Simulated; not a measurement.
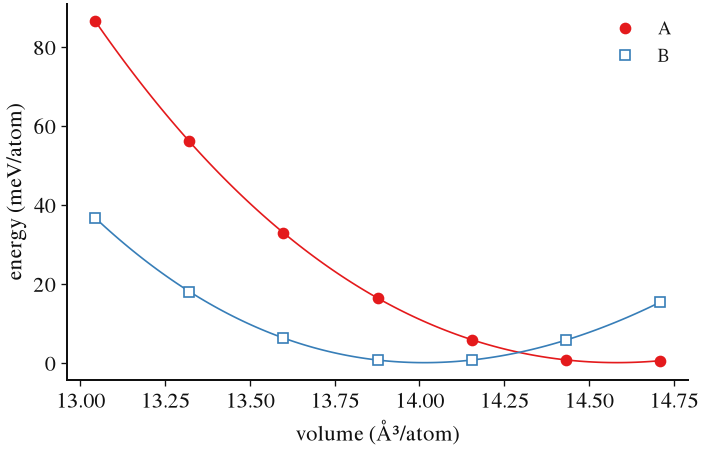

The figure compares two calculations of the energy against volume, each curve from its own zero. The first is for LaNiC₂, space group Amm2 (No. 38).

The cell holds 4 atoms.

Method: plane-wave DFT, collinear spins; energies at scaled volumes of the given cell, shape and fractions fixed, counted from the fit's minimum, third-order Birch-Murnaghan fit. Level: BLYP, collinear spin.

k mesh 7×7×7; occupations Fermi–Dirac; smearing width 0.05 eV; potentials built-in PAW; wave cutoff 420 eV; density cutoff 1680 eV.

In the second, the level changes from BLYP to PBE.

### Which of A and B is the second calculation, and what did the change do?

B. The equilibrium volume falls from 14.58 to 14.01 Å³/atom (−3.9 %) and the bulk modulus rises from 141 to 154 GPa (+9.2 %).

For BLYP, limits of the calculation: the functional was run on potentials made for another functional; the atomic fractions, and in a volume scan the shape, are frozen while scaling, which makes layered, chain and framework solids too stiff.

For PBE, limits of the calculation: the atomic fractions, and in a volume scan the shape, are frozen while scaling, which makes layered, chain and framework solids too stiff.

V0 and the bulk modulus come from third-order Birch–Murnaghan fits.

Wall times with 4 atoms in the input: BLYP single point (7 runs), 27 to 38 s each; PBE single point (7 runs), 26 to 39 s each; BLYP equation of state, 3.7 min; PBE equation of state, 3.9 min. They ran on 2 threads of AMD EPYC (Zen 3). This isn't a like-for-like benchmark. The hosts were shared, and the program was a development build.
